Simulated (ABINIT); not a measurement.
**Run report: PdPt, geometry relaxation (part 3 of 3)**

Continued. System: PdPt (R-3m, 2 atoms in the cell). Method: Kohn-Sham DFT of a periodic cell, PBEsol, JTH PAW PBE v2.0, no spin polarisation (ABINIT 10.8.3); cutoff 598.65 eV, 9×9×9 k-mesh, fermi-dirac of 0.05 eV. The structure derives from a Materials Project entry.

### Output, continued
```
 Cartesian coordinates (xcart) [bohr]
  2.22044604925031E-16  2.22044604925031E-16  1.27988135749404E+01
  0.00000000000000E+00  0.00000000000000E+00  0.00000000000000E+00
 Reduced coordinates (xred)
  5.00000000000000E-01  5.00000000000000E-01  5.00000000000000E-01
  0.00000000000000E+00  0.00000000000000E+00  0.00000000000000E+00
 Cartesian forces (fcart) [Ha/bohr]; max,rms= 0.00000E+00 0.00000E+00 (free atoms)
 -0.00000000000000E+00 -0.00000000000000E+00 -0.00000000000000E+00
 -0.00000000000000E+00 -0.00000000000000E+00 -0.00000000000000E+00
 Gradient of E wrt nuclear positions in reduced coordinates (gred)
  0.00000000000000E+00 -0.00000000000000E+00 -0.00000000000000E+00
  0.00000000000000E+00 -0.00000000000000E+00 -0.00000000000000E+00
 Scale of Primitive Cell (acell) [bohr]
  9.04396388583585E+00  9.04396388583585E+00  9.04396388585822E+00
 Real space primitive translations (rprimd) [bohr]
  2.59648848141103E+00  1.49908332373542E+00  8.53254238329358E+00
 -2.59648848141103E+00  1.49908332373542E+00  8.53254238329358E+00
  0.00000000000000E+00 -2.99816664747084E+00  8.53254238329358E+00
 Unitary Cell Volume (ucvol) [Bohr^3]=  1.99269980298444E+02
 Angles (23,13,12)= [degrees]
  3.33683895286105E+01  3.33683895286105E+01  3.33683895278798E+01
 Lengths [Bohr]
  9.04396388583585E+00  9.04396388583585E+00  9.04396388585822E+00
 Stress tensor in cartesian coordinates (strten) [Ha/bohr^3]
 -9.24015909316983E-06  0.00000000000000E+00  0.00000000000000E+00
  0.00000000000000E+00 -9.24016237022901E-06  0.00000000000000E+00
  0.00000000000000E+00  0.00000000000000E+00  1.06751138116562E-05
 Total energy (etotal) [Ha]= -1.55869450318159E+02

 Difference of energy with previous step (new-old):
           Absolute (Ha)=-2.43246E-06
           Relative     =-1.56057E-08

--- Iteration: ( 5/60) Internal Cycle: (1/1)
--------------------------------------------------------------------------------

---SELF-CONSISTENT-FIELD CONVERGENCE--------------------------------------------

--- !BeginCycle
iteration_state: {dtset: 1, itime: 5, icycle: 1, }
solver: {iscf: 17, nstep: 100, nline: 4, wfoptalg: 10, }
tolerances: {tolvrs: 1.00E-09, }
...

     iter   Etot(hartree)      deltaE(h)  residm     nres2
 ETOT  1  -155.86949434973    -1.559E+02 2.105E+02 9.894E-02
 ETOT  2  -155.86959487587    -1.005E-04 2.361E-01 2.434E-01
 ETOT  3  -155.86946770102     1.272E-04 1.336E-02 4.788E-02
 ETOT  4  -155.86945194789     1.575E-05 5.509E-03 3.740E-03
 ETOT  5  -155.86945320228    -1.254E-06 3.917E-04 4.744E-04
 ETOT  6  -155.86945386241    -6.601E-07 5.633E-05 3.709E-04
 ETOT  7  -155.86945401795    -1.555E-07 1.273E-04 6.338E-05
 ETOT  8  -155.86945404314    -2.519E-08 1.196E-04 3.235E-05
 ETOT  9  -155.86945405798    -1.484E-08 7.004E-05 2.864E-05
 ETOT 10  -155.86945404623     1.175E-08 6.197E-05 3.346E-06
 ETOT 11  -155.86945404717    -9.331E-10 5.002E-05 1.451E-06
 ETOT 12  -155.86945404654     6.285E-10 2.840E-05 8.414E-08
 ETOT 13  -155.86945404663    -9.260E-11 2.845E-05 4.505E-08
 ETOT 14  -155.86945404663     2.672E-12 1.371E-05 3.905E-08
 ETOT 15  -155.86945404661     1.651E-11 1.480E-05 2.592E-09
 ETOT 16  -155.86945404661    -3.382E-12 6.558E-06 2.357E-09
 ETOT 17  -155.86945404661     1.592E-12 7.319E-06 2.794E-11

 At SCF step   17       nres2   =  2.79E-11 < tolvrs=  1.00E-09 =>converged.

 Cartesian components of stress tensor (hartree/bohr^3)
  sigma(1 1)= -2.71401139E-07  sigma(3 2)=  0.00000000E+00
  sigma(2 2)= -2.71404415E-07  sigma(3 1)=  0.00000000E+00
  sigma(3 3)= -1.77852301E-07  sigma(2 1)=  0.00000000E+00

--- !ResultsGS
iteration_state: {dtset: 1, itime: 5, icycle: 1, }
comment   : Summary of ground state results
lattice_vectors:
- [  2.5990649,   1.5005708,   8.5174433, ]
- [ -2.5990649,   1.5005708,   8.5174433, ]
- [  0.0000000,  -3.0011416,   8.5174433, ]
lattice_lengths: [   9.03071,    9.03071,    9.03071, ]
lattice_angles: [ 33.453,  33.453,  33.453, ] # degrees, (23, 13, 12)
lattice_volume:   1.9931230E+02
convergence: {deltae:  1.592E-12, res2:  2.794E-11, residm:  7.319E-06, diffor: null, }
etotal    :  -1.55869454E+02
entropy   :   0.00000000E+00
fermie    :   3.85727396E-01
cartesian_stress_tensor: # hartree/bohr^3
- [ -2.71401139E-07,   0.00000000E+00,   0.00000000E+00, ]
- [  0.00000000E+00,  -2.71404415E-07,   0.00000000E+00, ]
- [  0.00000000E+00,   0.00000000E+00,  -1.77852301E-07, ]
pressure_GPa:   7.0675E-03
xred      :
- [  5.0000E-01,   5.0000E-01,   5.0000E-01, Pt]
- [  0.0000E+00,   0.0000E+00,   0.0000E+00, Pd]
cartesian_forces: # hartree/bohr
- [ -0.00000000E+00,  -0.00000000E+00,  -0.00000000E+00, ]
- [ -0.00000000E+00,  -0.00000000E+00,  -0.00000000E+00, ]
force_length_stats: {min:   0.00000000E+00, max:   0.00000000E+00, mean:   0.00000000E+00, }
...

 Integrated electronic density in atomic spheres:
 ------------------------------------------------
 Atom  Sphere_radius  Integrated_density
    1        2.51622          8.60698840
    2        2.51165         16.97009571

---OUTPUT-----------------------------------------------------------------------

 Cartesian coordinates (xcart) [bohr]
  0.00000000000000E+00  2.22044604925031E-16  1.27761649388828E+01
  0.00000000000000E+00  0.00000000000000E+00  0.00000000000000E+00
 Reduced coordinates (xred)
  5.00000000000000E-01  5.00000000000000E-01  5.00000000000000E-01
  0.00000000000000E+00  0.00000000000000E+00  0.00000000000000E+00
 Cartesian forces (fcart) [Ha/bohr]; max,rms= 0.00000E+00 0.00000E+00 (free atoms)
 -0.00000000000000E+00 -0.00000000000000E+00 -0.00000000000000E+00
 -0.00000000000000E+00 -0.00000000000000E+00 -0.00000000000000E+00
 Gradient of E wrt nuclear positions in reduced coordinates (gred)
  0.00000000000000E+00 -0.00000000000000E+00 -0.00000000000000E+00
  0.00000000000000E+00 -0.00000000000000E+00 -0.00000000000000E+00
 Scale of Primitive Cell (acell) [bohr]
  9.03070822517550E+00  9.03070822517550E+00  9.03070822519796E+00
 Real space primitive translations (rprimd) [bohr]
  2.59906485187305E+00  1.50057079191524E+00  8.51744329258854E+00
 -2.59906485187305E+00  1.50057079191524E+00  8.51744329258854E+00
  0.00000000000000E+00 -3.00114158383048E+00  8.51744329258854E+00
 Unitary Cell Volume (ucvol) [Bohr^3]=  1.99312302457120E+02
 Angles (23,13,12)= [degrees]
  3.34529400292402E+01  3.34529400292402E+01  3.34529400285077E+01
 Lengths [Bohr]
  9.03070822517550E+00  9.03070822517550E+00  9.03070822519796E+00
 Stress tensor in cartesian coordinates (strten) [Ha/bohr^3]
 -2.71401138875194E-07  0.00000000000000E+00  0.00000000000000E+00
  0.00000000000000E+00 -2.71404415143339E-07  0.00000000000000E+00
  0.00000000000000E+00  0.00000000000000E+00 -1.77852300928261E-07
 Total energy (etotal) [Ha]= -1.55869454046612E+02

 Difference of energy with previous step (new-old):
           Absolute (Ha)=-3.72845E-06
           Relative     =-2.39204E-08

 At Broyd/MD step   5, gradients are converged :
  max grad (force/stress) = 2.7140E-05 < tolmxf= 5.0000E-04 ha/bohr (free atoms)

================================================================================

 ----iterations are completed or convergence reached----

 Mean square residual over all n,k,spin=   51.545E-10; max=  73.192E-07
 reduced coordinates (array xred) for    2 atoms
       0.500000000000      0.500000000000      0.500000000000
       0.000000000000      0.000000000000      0.000000000000
 rms dE/dt=  0.0000E+00; max dE/dt=  0.0000E+00; dE/dt below (all hartree)
    1       0.000000000000      0.000000000000      0.000000000000
    2       0.000000000000      0.000000000000      0.000000000000

 cartesian coordinates (angstrom) at end:
    1      0.00000000000000     0.00000000000000     6.76085532380806
    2      0.00000000000000     0.00000000000000     0.00000000000000

 cartesian forces (hartree/bohr) at end:
    1     -0.00000000000000    -0.00000000000000    -0.00000000000000
    2     -0.00000000000000    -0.00000000000000    -0.00000000000000
 frms,max,avg= 0.0000000E+00 0.0000000E+00   0.000E+00  0.000E+00  0.000E+00 h/b

 cartesian forces (eV/Angstrom) at end:
    1     -0.00000000000000    -0.00000000000000    -0.00000000000000
    2     -0.00000000000000    -0.00000000000000    -0.00000000000000
 frms,max,avg= 0.0000000E+00 0.0000000E+00   0.000E+00  0.000E+00  0.000E+00 e/A
 length scales=  9.030708225176  9.030708225176  9.030708225198 bohr
              =  4.778844987835  4.778844987835  4.778844987847 angstroms
 Fermi (or HOMO) energy (eV) =  10.49618   Average Vxc (eV)= -12.67577
 Eigenvalues (   eV  ) for nkpt=  85  k points:
 kpt#   1, nband= 18, wtk=  0.00137, kpt=  0.0000  0.0000  0.0000 (reduced coord)
 -73.70409  -39.53423  -39.24945  -39.24945    1.31320    4.21811    6.83295    6.83295
   7.16117    7.37282    7.37282    9.07212    9.07212   10.50885   10.50885   10.65224
  17.13712   26.06407
 prteigrs : prtvol=0 or 1, do not print more k-points.

--- !EnergyTerms
iteration_state     : {dtset: 1, itime: 5, icycle: 1, }
comment             : Components of total free energy in Hartree
kinetic             :  2.13357125616543E+01
hartree             :  2.16195448601642E+01
xc                  : -7.16423303590130E+00
Ewald energy        : -1.25876624761368E+02
psp_core            :  1.08774554785633E+01
local_psp           : -6.92646032974944E+01
PAW spherical_terms : -7.39571738182842E+00
internal            : -1.55868465576210E+02
'-kT*entropy'       : -9.87031714777885E-04
total_energy        : -1.55869452607925E+02
total_energy_eV     : -4.24142387886388E+03
...

--- !EnergyTermsDC
iteration_state     : {dtset: 1, itime: 5, icycle: 1, }
comment             : '"Double-counting" decomposition of free energy'
band_energy         : -8.73305200669131E+00
Ewald energy        : -1.25876624761368E+02
psp_core            :  1.08774554785633E+01
xc_dc               : -2.04717716861227E+01
PAW spherical_terms : -1.16644740392787E+01
internal            : -1.55868467014897E+02
'-kT*entropy'       : -9.87031714777885E-04
total_energy_dc     : -1.55869454046612E+02
total_energy_dc_eV  : -4.24142391801255E+03
...

--- !EnergyTermsWithPAWCore
iteration_state     : {dtset: 1, itime: 5, icycle: 1, }
comment             : 'Components of total free energy, including PAW core contributions'
Total energy        : -2.34522796365621E+04
Total energy DC     : -2.34522796380008E+04
Total energy (eV)   : -6.38169039539247E+05
Total energy DC (eV): -6.38169039578396E+05
...

 Cartesian components of stress tensor (hartree/bohr^3)
  sigma(1 1)= -2.71401139E-07  sigma(3 2)=  0.00000000E+00
  sigma(2 2)= -2.71404415E-07  sigma(3 1)=  0.00000000E+00
  sigma(3 3)= -1.77852301E-07  sigma(2 1)=  0.00000000E+00

-Cartesian components of stress tensor (GPa)         [Pressure=  7.0675E-03 GPa]
- sigma(1 1)= -7.98489718E-03  sigma(3 2)=  0.00000000E+00
- sigma(2 2)= -7.98499357E-03  sigma(3 1)=  0.00000000E+00
- sigma(3 3)= -5.23259535E-03  sigma(2 1)=  0.00000000E+00

== END DATASET(S) ==============================================================
================================================================================

 -outvars: echo values of variables after computation  --------
            acell      9.0307082252E+00  9.0307082252E+00  9.0307082252E+00 Bohr
           etotal     -1.5586945405E+02
            fcart     -0.0000000000E+00 -0.0000000000E+00 -0.0000000000E+00
                      -0.0000000000E+00 -0.0000000000E+00 -0.0000000000E+00
            rprim      2.8780299253E-01  1.6616313522E-01  9.4316448724E-01
                      -2.8780299253E-01  1.6616313522E-01  9.4316448724E-01
                       0.0000000000E+00 -3.3232627043E-01  9.4316448724E-01
           strten     -2.7140113888E-07 -2.7140441514E-07 -1.7785230093E-07
                       0.0000000000E+00  0.0000000000E+00  0.0000000000E+00
           xangst      0.0000000000E+00  1.1750094465E-16  6.7608553238E+00
                       0.0000000000E+00  0.0000000000E+00  0.0000000000E+00
             xred      5.0000000000E-01  5.0000000000E-01  5.0000000000E-01
                       0.0000000000E+00  0.0000000000E+00  0.0000000000E+00
 Calculation completed.
```

### Trajectory as extended XYZ (Å, eV, eV/Å), 5 frames, from step=0 to step=4
```
2
Lattice="1.3834 0.7987 4.5604 -1.3834 0.7987 4.5604 0.0000 -1.5974 4.5604" Properties=species:S:1:pos:R:3:forces:R:3 step=0 energy=-4241.41142
Pt    0.0000    0.0000    6.8406    0.0000   0.0000   0.0000
Pd    0.0000    0.0000    0.0000    0.0000   0.0000   0.0000
2
Lattice="1.3762 0.7945 4.5322 -1.3762 0.7945 4.5322 0.0000 -1.5891 4.5322" Properties=species:S:1:pos:R:3:forces:R:3 step=1 energy=-4241.42263
Pt    0.0000    0.0000    6.7983    0.0000   0.0000   0.0000
Pd    0.0000    0.0000    0.0000    0.0000   0.0000   0.0000
2
Lattice="1.3736 0.7930 4.5174 -1.3736 0.7930 4.5174 0.0000 -1.5861 4.5174" Properties=species:S:1:pos:R:3:forces:R:3 step=2 energy=-4241.42375
Pt    0.0000    0.0000    6.7761    0.0000   0.0000   0.0000
Pd    0.0000    0.0000    0.0000    0.0000   0.0000   0.0000
2
Lattice="1.3740 0.7933 4.5152 -1.3740 0.7933 4.5152 0.0000 -1.5866 4.5152" Properties=species:S:1:pos:R:3:forces:R:3 step=3 energy=-4241.42382
Pt    0.0000    0.0000    6.7728    0.0000   0.0000   0.0000
Pd    0.0000    0.0000    0.0000    0.0000   0.0000   0.0000
2
Lattice="1.3754 0.7941 4.5072 -1.3754 0.7941 4.5072 0.0000 -1.5881 4.5072" Properties=species:S:1:pos:R:3:forces:R:3 step=4 energy=-4241.42392
Pt    0.0000    0.0000    6.7609    0.0000   0.0000   0.0000
Pd    0.0000    0.0000    0.0000    0.0000   0.0000   0.0000
```

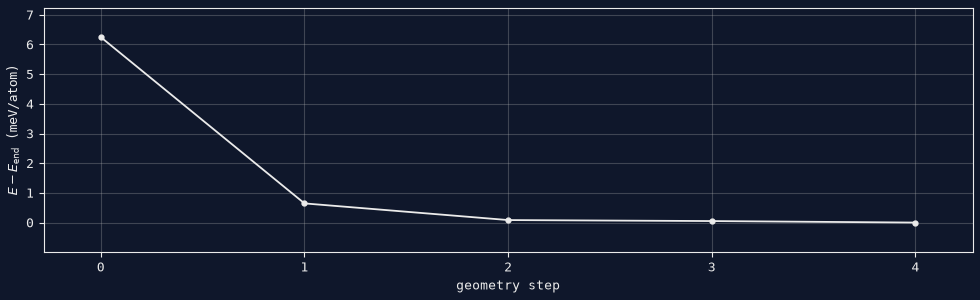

**Figure 1.** Progress of the relaxation, step by step (steps are counted from 0).

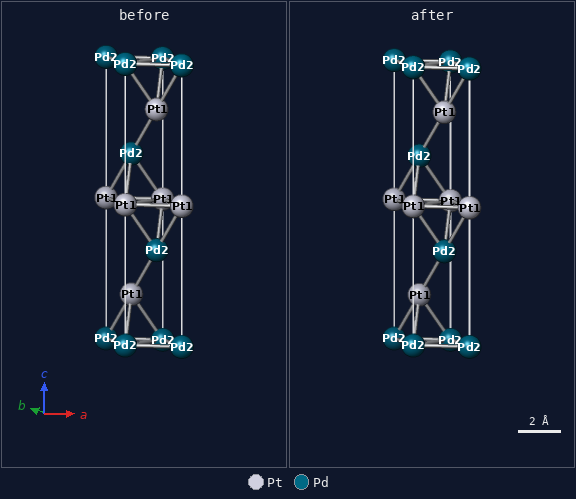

**Figure 2.** Before (left) and after (right) the relaxation, at one scale (ball-and-stick view of the cell 3 times as large as that of the calculation, set on its symmetry axes, seen at an oblique angle). The atoms keep their places relative to the cell (all moves are under 0.005 Å). The drawn cell changes as follows: a = b 2.767 → 2.751 Å (−0.6 %), c 13.681 → 13.522 Å (−1.2 %); the volume changes by −2.3 %. Distances before and after: Pt1–Pd2 2.784 → 2.757 Å, Pd2–Pd2 2.767 → 2.751 Å, Pt1–Pt1 2.767 → 2.751 Å. The space group stays R-3m (No. 166). Over 4 geometry steps the energy falls by 6.2 meV per atom. All forces vanish by symmetry, so only the cell relaxes. (Atoms are counted from 1 in the order of the input.)

The run was set up as follows.

### The input
```
# Pseudopotentials
pp_dirpath "./"
pseudos "Pt.GGA_PBE-JTH.xml, Pd.GGA_PBE-JTH.xml"

# Structure
acell 4.8320469961 4.8320469961 4.8320469961 Angstrom
rprim
     0.2862971529     0.1652937383     0.9437753548
    -0.2862971529     0.1652937383     0.9437753548
     0.0000000000    -0.3305874766     0.9437753548
ntypat 2
znucl 78 46
natom 2
typat 1 2
xred
     0.5000000000     0.5000000000     0.5000000000
     0.0000000000     0.0000000000     0.0000000000
chkprim 0
chksymtnons 0
tolsym 1.0e-6

# Plane-wave basis
ecut 22.0
pawecutdg 44.0
pawxcdev 0
pawovlp -1

# k points
kptopt 1
ngkpt 9 9 9
nshiftk 1
shiftk 0.0 0.0 0.0

# Exchange and correlation
ixc -116133

# Bands and occupations
nband 18
occopt 3
tsmear 0.00183747

# SCF cycle
nstep 100
tolvrs 1.0e-9

# Output
iomode 3
prtwf 0
prtden 0
prteig 0
prtebands 0
enunit 1

# Relaxation
ionmov 2
ntime 60
tolmxf 0.0005
optcell 2
dilatmx 1.08
ecutsm 0.5
```

Command:
```bash
abinit run.abi > log 2>&1
```

### Results in brief

| quantity | value |
| --- | --- |
| outcome | converged |
| space group (tolerance 0.01 Å) | R-3m (166) |
| electrons treated | 28 |
| free energy | −4241.4239 eV |
| Fermi energy | 10.496 eV |
| gap on the k-point mesh | none (metallic) |
| pressure | 0.01 GPa |
| final volume | 29.54 Å³ |
| largest force (length of the vector) at the end | under 0.001 eV/Å |
| final cell | a = 4.779 Å, b = 4.779 Å, c = 4.779 Å, α = 33.45°, β = 33.45°, γ = 33.45° |
| hardware | 1 thread of Arm Neoverse N1, 24 GiB of memory available, shared host |
| wall time | 35 min |
| peak memory | 0.3 GiB |

### Remarks

Spin–orbit coupling is left out, which matters for Pt.
